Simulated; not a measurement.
## What a change does: single-point calculation on NiS

System: NiS (P6₃/mmc, 8 atoms in the cell).
Method of run 1: DFT, PBE+U, PAW, plane waves, scalar-relativistic, Ueff = 6.2 eV on Ni d.

The structure derives from an entry of the Crystallography Open Database. Text and figures count atoms from 1; the logs count them from 0 in places.

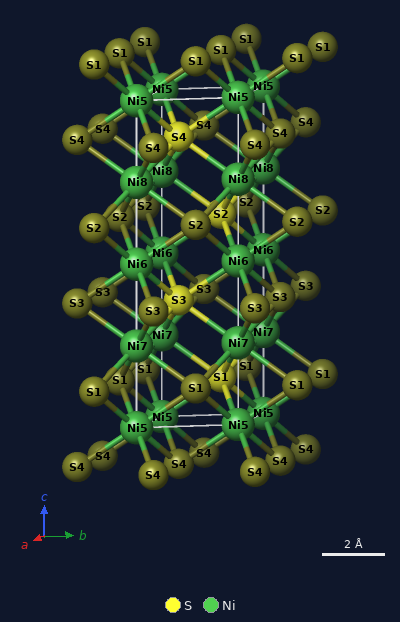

The structure (ball-and-stick view of the cell of the calculation, seen slightly off an axis; neighbours outside the cell are drawn fainter; atoms are numbered from 1 in the order of the input).

The input, run 1:
```yaml
crystal:
  lattice:
    - [3.43000124, 0.0, 0.0]
    - [-1.71500062, 2.97046821, 0.0]
    - [0.0, 0.0, 10.68]
  atoms:
    - { symbol: S, position: [0.3333333, 0.6666667, 0.125] }
    - { symbol: S, position: [0.3333333, 0.6666667, 0.625] }
    - { symbol: S, position: [0.6666667, 0.3333333, 0.375] }
    - { symbol: S, position: [0.6666667, 0.3333333, 0.875] }
    - { symbol: Ni, position: [0.0, 0.0, 0.0], spin: 2.001, spin_axis: [1.607, 1.169, -0.231] }
    - { symbol: Ni, position: [0.0, 0.0, 0.5], spin: 2.0, spin_axis: [-1.164, 1.526, -0.563] }
    - { symbol: Ni, position: [0.0, 0.0, 0.25], spin: 2.0, spin_axis: [-1.174, 0.38, -1.574] }
    - { symbol: Ni, position: [0.0, 0.0, 0.75], spin: 2.001, spin_axis: [1.539, -1.009, -0.785] }
hamiltonian:
  xc: pbe
  pseudopotentials: { kind: paw }
  hubbard: { sites: [{ species: Ni, l: d, u_eff: 6.2 }] }
  noncollinear_xc: multicollinear
basis:
  ecutwfc: 420
kpoints:
  mp_grid: { grid: [4, 4, 2] }
scf:
  occupations: { method: gaussian, width: 0.02 }
  lower_state_search: "off"
  max_iter: 150
output:
  forces: true
  stress: true
magnetization:
  noncollinear: true
```

Command:
```bash
dft run input.yaml --threads 4 --pin off --max-ram 9216MiB --backend cpu --events-out ev --progress --plain --runs-dir out
```

Hardware: 4 threads of AMD EPYC (Zen 3), 64 GiB of memory available, shared host.

Output, shortened to warnings, some set-up lines, iterations and results (run 1):
```
Basis set: ecut = 420 eV, 2123 PW (Γ), exchange–correlation on 48×48×144 points (8 copies of the dense FFT grid, shifted against one another)
Symmetry: 1 space group operations
k-points: 32
Initial density: superposition of atomic densities (chi_scale 0.1, normalization cell)
[...]
SCF iter   1: F=—  HF=-26956.137803 eV  |F-HF|=—  |Δ(HF+E_count)|=         —  Δρ=1.75e-1  dr2=2.61e1  dr2_m=1.07e1  ethr=3.10e-3  |M|=1.55e0 ∫|m|=3.34e0 μB  |m|>n=0.0e0 …
SCF iter   2: F=—  HF=-26956.382839 eV  |F-HF|=—  |Δ(HF+E_count)|=   2.45e-1  Δρ=5.75e-2  dr2=6.91e-1  dr2_m=1.72e0  ethr=3.10e-3  |M|=2.15e0 ∫|m|=4.88e0 μB  |m|>n=0.0e0 …
SCF iter   3: F=—  HF=-26957.754180 eV  |F-HF|=—  |Δ(HF+E_count)|=    1.37e0  Δρ=4.54e-2  dr2=6.96e-1  dr2_m=1.07e0  ethr=7.20e-4  |M|=2.05e0 ∫|m|=4.84e0 μB  |m|>n=0.0e0 …
SCF iter   4: F=—  HF=-26958.595868 eV  |F-HF|=—  |Δ(HF+E_count)|=   8.42e-1  Δρ=2.31e-2  dr2=2.25e-1  dr2_m=3.45e-1  ethr=7.20e-4  |M|=2.25e0 ∫|m|=5.39e0 μB  |m|>n=0.0e0 …
SCF iter   5: F=—  HF=-26959.332833 eV  |F-HF|=—  |Δ(HF+E_count)|=   7.37e-1  Δρ=2.34e-2  dr2=5.71e-1  dr2_m=2.18e-1  ethr=2.35e-4  |M|=2.38e0 ∫|m|=5.80e0 μB  |m|>n=0.0e0 …
[... 29 lines ...]
SCF iter  35: F=—  HF=-26960.985643 eV  |F-HF|=—  |Δ(HF+E_count)|=   3.64e-6  Δρ=3.56e-5  dr2=9.86e-7  dr2_m=3.86e-7  ethr=1.14e-9  |M|=2.70e-3 ∫|m|=6.20e0 μB  |m|>n=0.0e0 …
SCF iter  36: F=—  HF=-26960.985643 eV  |F-HF|=—  |Δ(HF+E_count)|=   3.34e-7  Δρ=1.59e-5  dr2=2.13e-7  dr2_m=1.33e-7  ethr=1.03e-9  |M|=1.21e-3 ∫|m|=6.20e0 μB  |m|>n=0.0e0 …
SCF iter  37: F=—  HF=-26960.985643 eV  |F-HF|=—  |Δ(HF+E_count)|=   2.61e-7  Δρ=1.29e-5  dr2=1.21e-7  dr2_m=6.78e-8  ethr=2.22e-10  |M|=1.13e-3 ∫|m|=6.20e0 μB  |m|>n=0.0e0 …
SCF iter  38: F=-26960.985643 eV  HF=-26960.985643 eV  |F-HF|=2.29e-8  |Δ(HF+E_count)|=   1.03e-7  Δρ=9.22e-6  dr2=7.45e-8  dr2_m=3.19e-8  ethr=1.04e-10  |M|=5.66e-4 …
SCF 1 converged in 38 iterations: F = -26960.985643 eV  dr2 = 7.45e-8
SCF converged after 38 iterations
Magnetization: |M| = 0.0006 μB,  M = (-0.0003, +0.0003, -0.0004) μB
Absolute magnetization: 6.2000 μB (∫|m|, with the PAW one-centre terms)
  site 0: m = (+0.0000, +0.0000, -0.0000) μB, |m| = 0.0000 μB  (R = 0.99 Å)
  site 1: m = (-0.0000, +0.0000, -0.0000) μB, |m| = 0.0000 μB  (R = 0.99 Å)
  site 2: m = (+0.0000, +0.0000, -0.0000) μB, |m| = 0.0000 μB  (R = 0.99 Å)
  site 3: m = (-0.0000, -0.0000, -0.0000) μB, |m| = 0.0000 μB  (R = 0.99 Å)
  site 4: m = (+0.1443, +1.2020, +0.6382) μB, |m| = 1.3685 μB  (R = 0.99 Å)
  site 5: m = (+0.1444, +1.2020, +0.6382) μB, |m| = 1.3685 μB  (R = 0.99 Å)
  site 6: m = (-0.1442, -1.2019, -0.6384) μB, |m| = 1.3685 μB  (R = 0.99 Å)
  site 7: m = (-0.1448, -1.2018, -0.6383) μB, |m| = 1.3685 μB  (R = 0.99 Å)
Free energy (F): -26960.985643 eV
Harris-Foulkes:  -26960.985643 eV  (|F-HF|=2.29e-8)
Internal energy: -26960.985643 eV  (E = F + TS)
E sigma→0 (E₀):  -26960.985643 eV
Fermi energy:    13.170158 eV
--- Per-component energies (eV) ---
  E_band       = -1520.010076
  E_kinetic    = 1554.483758
  E_local      = -17929.148822  (includes V_loc(G=0)·N_el)
  E_nonlocal   = 2680.883083
  E_hartree    = 7595.488913
  E_xc         = -726.823774
  E_vxc        = -786.258840  (∫ρ·V_xc dr)
  E_hubbard    = 6.399343  (on-site DFT+U / exact-exchange correction)
  E_vhub       = -93.123577  (the Hubbard potential's part of the band-sum identity)
  E_paw        = -8932.387282  (= ΣΔE_a)
  E_vpaw       = -2137.821380  (= ΣTr[D̂ρ^β])
  E_aug_tail   = 0.001905  (compensation charges beyond the density's cutoff)
  E_ewald      = -11209.882767
  E_smearing   = -0.000000  (= −TS)
  E_closure    = -0.000000  (closes the sum)
  Σ components = -26960.985643   (vs F -26960.985643, Δ=0.00e0)
--- Hubbard shell moments (per corrected site; Tr N, ν in electrons; μ in μ_B) ---
  shell 0: Tr N=8.5421  μ_S=(+0.1429, +1.1904, +0.6321)  μ_L=(-0.0000, +0.0000, -0.0000)  μ=(+0.1429, +1.1904, +0.6321)  ν=0.0001 along (+0.105, +0.878, +0.466)
  shell 1: Tr N=8.5421  μ_S=(+0.1431, +1.1905, +0.6320)  μ_L=(+0.0000, +0.0000, -0.0000)  μ=(+0.1431, +1.1905, +0.6320)  ν=0.0001 along (+0.106, +0.878, +0.466)
  shell 2: Tr N=8.5421  μ_S=(-0.1428, -1.1903, -0.6323)  μ_L=(+0.0000, +0.0000, +0.0000)  μ=(-0.1428, -1.1903, -0.6323)  ν=0.0001 along (-0.105, -0.878, -0.467)
  shell 3: Tr N=8.5421  μ_S=(-0.1434, -1.1903, -0.6322)  μ_L=(-0.0000, -0.0000, +0.0000)  μ=(-0.1434, -1.1903, -0.6322)  ν=0.0001 along (-0.106, -0.878, -0.466)
--- Forces (eV/Å), atoms counted from 1 ---
  atom   1  S      0.00000181    -0.00000103    -0.00001058
  atom   2  S      0.00000183    -0.00000108     0.00001449
  atom   3  S     -0.00000190     0.00000109     0.00000617
[...]
```

For run 2 the input was changed thus:
```diff
-    - { symbol: Ni, position: [0.0, 0.0, 0.0], spin: 2.001, spin_axis: [1.607, 1.169, -0.231] }
-    - { symbol: Ni, position: [0.0, 0.0, 0.5], spin: 2.0, spin_axis: [-1.164, 1.526, -0.563] }
-    - { symbol: Ni, position: [0.0, 0.0, 0.25], spin: 2.0, spin_axis: [-1.174, 0.38, -1.574] }
-    - { symbol: Ni, position: [0.0, 0.0, 0.75], spin: 2.001, spin_axis: [1.539, -1.009, -0.785] }
+    - { symbol: Ni, position: [0.0, 0.0, 0.0], spin: 2.0, spin_axis: [-1.573, 0.282, 1.202] }
+    - { symbol: Ni, position: [0.0, 0.0, 0.5], spin: 2.0, spin_axis: [0.078, -0.693, -1.875] }
+    - { symbol: Ni, position: [0.0, 0.0, 0.25], spin: 2.0, spin_axis: [0.881, -1.674, 0.65] }
+    - { symbol: Ni, position: [0.0, 0.0, 0.75], spin: 2.0, spin_axis: [-1.489, -1.072, -0.797] }
+  mixing: { preconditioner: ldos }
```

Predict how the results change.

The energy is the same within 0.01 meV per atom. The SCF takes 48 iterations against 38.

Output, shortened to warnings, some set-up lines, iterations and results (run 2):
```
Basis set: ecut = 420 eV, 2123 PW (Γ), exchange–correlation on 48×48×144 points (8 copies of the dense FFT grid, shifted against one another)
Symmetry: 1 space group operations
k-points: 32
Initial density: superposition of atomic densities (chi_scale 0.1, normalization cell)
[...]
SCF iter   1: F=—  HF=-26956.110649 eV  |F-HF|=—  |Δ(HF+E_count)|=         —  Δρ=1.77e-1  dr2=2.67e1  dr2_m=1.09e1  ethr=3.10e-3  |M|=1.47e0 ∫|m|=3.25e0 μB  |m|>n=0.0e0 …
SCF iter   2: F=—  HF=-26956.740804 eV  |F-HF|=—  |Δ(HF+E_count)|=   6.30e-1  Δρ=8.92e-2  dr2=3.81e0  dr2_m=9.70e-1  ethr=3.10e-3  |M|=2.55e0 ∫|m|=5.51e0 μB  |m|>n=0.0e0 …
SCF iter   3: F=—  HF=-26957.630463 eV  |F-HF|=—  |Δ(HF+E_count)|=   8.90e-1  Δρ=4.12e-2  dr2=6.22e-1  dr2_m=1.17e0  ethr=3.10e-3  |M|=2.17e0 ∫|m|=4.88e0 μB  |m|>n=0.0e0 …
SCF iter   4: F=—  HF=-26958.517634 eV  |F-HF|=—  |Δ(HF+E_count)|=   8.87e-1  Δρ=2.87e-2  dr2=3.18e-1  dr2_m=4.71e-1  ethr=6.48e-4  |M|=2.30e0 ∫|m|=5.22e0 μB  |m|>n=0.0e0 …
SCF iter   5: F=—  HF=-26959.170212 eV  |F-HF|=—  |Δ(HF+E_count)|=   6.53e-1  Δρ=2.15e-2  dr2=4.74e-1  dr2_m=1.89e-1  ethr=3.31e-4  |M|=2.48e0 ∫|m|=5.77e0 μB  |m|>n=0.0e0 …
[... 39 lines ...]
SCF iter  45: F=—  HF=-26960.985643 eV  |F-HF|=—  |Δ(HF+E_count)|=   5.42e-7  Δρ=1.58e-5  dr2=2.03e-7  dr2_m=1.76e-7  ethr=9.99e-11  |M|=1.38e-3 ∫|m|=6.20e0 μB  |m|>n=0.0e0 …
SCF iter  46: F=—  HF=-26960.985643 eV  |F-HF|=—  |Δ(HF+E_count)|=   3.19e-7  Δρ=1.19e-5  dr2=3.22e-8  dr2_m=8.61e-8  ethr=9.99e-11  |M|=1.36e-3 ∫|m|=6.20e0 μB  |m|>n=0.0e0 …
SCF iter  47: F=-26960.985643 eV  HF=-26960.985643 eV  |F-HF|=2.64e-8  |Δ(HF+E_count)|=   1.28e-7  Δρ=1.06e-5  dr2=6.06e-8  dr2_m=6.63e-8  ethr=3.36e-11  |M|=1.18e-3 …
SCF iter  48: F=-26960.985643 eV  HF=-26960.985643 eV  |F-HF|=2.95e-8  |Δ(HF+E_count)|=   1.13e-7  Δρ=7.02e-6  dr2=7.42e-8  dr2_m=3.21e-8  ethr=3.36e-11  |M|=8.33e-4 …
SCF 1 converged in 48 iterations: F = -26960.985643 eV  dr2 = 7.42e-8
SCF converged after 48 iterations
Magnetization: |M| = 0.0008 μB,  M = (+0.0008, +0.0001, -0.0003) μB
Absolute magnetization: 6.2002 μB (∫|m|, with the PAW one-centre terms)
  site 0: m = (-0.0000, -0.0000, -0.0000) μB, |m| = 0.0000 μB  (R = 0.99 Å)
  site 1: m = (+0.0001, +0.0000, +0.0000) μB, |m| = 0.0001 μB  (R = 0.99 Å)
  site 2: m = (+0.0000, -0.0000, +0.0000) μB, |m| = 0.0000 μB  (R = 0.99 Å)
  site 3: m = (+0.0000, -0.0000, -0.0000) μB, |m| = 0.0000 μB  (R = 0.99 Å)
  site 4: m = (-0.2413, +1.2959, -0.3676) μB, |m| = 1.3685 μB  (R = 0.99 Å)
  site 5: m = (-0.2408, +1.2962, -0.3671) μB, |m| = 1.3686 μB  (R = 0.99 Å)
  site 6: m = (+0.2412, -1.2961, +0.3671) μB, |m| = 1.3685 μB  (R = 0.99 Å)
  site 7: m = (+0.2416, -1.2960, +0.3674) μB, |m| = 1.3685 μB  (R = 0.99 Å)
Free energy (F): -26960.985643 eV
Harris-Foulkes:  -26960.985643 eV  (|F-HF|=2.95e-8)
Internal energy: -26960.985643 eV  (E = F + TS)
E sigma→0 (E₀):  -26960.985643 eV
Fermi energy:    13.170234 eV
--- Per-component energies (eV) ---
  E_band       = -1520.012189
  E_kinetic    = 1554.484002
  E_local      = -17929.127893  (includes V_loc(G=0)·N_el)
  E_nonlocal   = 2680.878697
  E_hartree    = 7595.471349
  E_xc         = -726.824451
  E_vxc        = -786.259724  (∫ρ·V_xc dr)
  E_hubbard    = 6.399184  (on-site DFT+U / exact-exchange correction)
  E_vhub       = -93.123587  (the Hubbard potential's part of the band-sum identity)
  E_paw        = -8932.385670  (= ΣΔE_a)
  E_vpaw       = -2137.813899  (= ΣTr[D̂ρ^β])
  E_aug_tail   = 0.001905  (compensation charges beyond the density's cutoff)
  E_ewald      = -11209.882767
  E_smearing   = -0.000000  (= −TS)
  E_closure    = 0.000000  (closes the sum)
  Σ components = -26960.985643   (vs F -26960.985643, Δ=0.00e0)
--- Hubbard shell moments (per corrected site; Tr N, ν in electrons; μ in μ_B) ---
  shell 0: Tr N=8.5421  μ_S=(-0.2390, +1.2835, -0.3641)  μ_L=(+0.0000, +0.0000, +0.0000)  μ=(-0.2390, +1.2835, -0.3641)  ν=0.0001 along (-0.176, +0.947, -0.269)
  shell 1: Tr N=8.5421  μ_S=(-0.2385, +1.2838, -0.3636)  μ_L=(+0.0000, +0.0000, +0.0000)  μ=(-0.2385, +1.2838, -0.3636)  ν=0.0001 along (-0.176, +0.947, -0.268)
  shell 2: Tr N=8.5421  μ_S=(+0.2389, -1.2837, +0.3636)  μ_L=(+0.0000, -0.0000, +0.0000)  μ=(+0.2389, -1.2837, +0.3636)  ν=0.0001 along (+0.176, -0.947, +0.268)
  shell 3: Tr N=8.5421  μ_S=(+0.2393, -1.2835, +0.3639)  μ_L=(-0.0000, +0.0000, +0.0000)  μ=(+0.2393, -1.2835, +0.3639)  ν=0.0001 along (+0.177, -0.947, +0.268)
--- Forces (eV/Å), atoms counted from 1 ---
  atom   1  S      0.00000217    -0.00000125    -0.00010106
  atom   2  S      0.00000216    -0.00000138     0.00011843
  atom   3  S     -0.00000245     0.00000128    -0.00003462
[...]
```

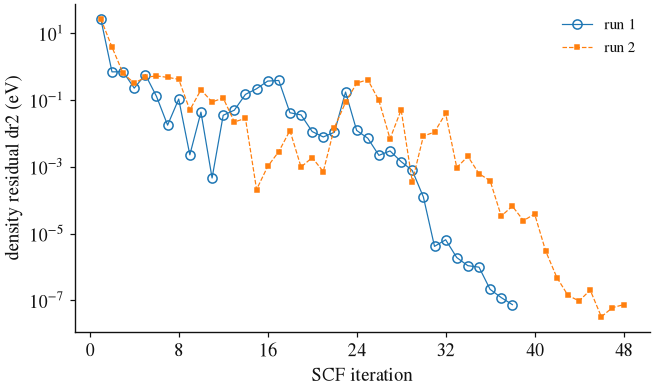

Convergence of the two runs: density residual dr2 against the SCF iteration. Run 1 takes 38 iterations in all, and run 2 takes 48.

The two runs side by side:

```csv
quantity,run 1,run 2
outcome,converged,converged
free energy per atom (eV),−3370.1232,−3370.1232
net moment of the cell (μB),0.00,0.00
absolute moment of the cell (μB),6.20,6.20
pressure (GPa),13.14,13.14
largest force (eV/Å),0.000,0.000
SCF iterations,38,48
irreducible k-points,32,32
plane waves at Γ,2123,2123
wall time (shared host),99 s,2.1 min
```

For both runs: The k-point mesh may be coarse for a cell of this size, so the results may not be converged.
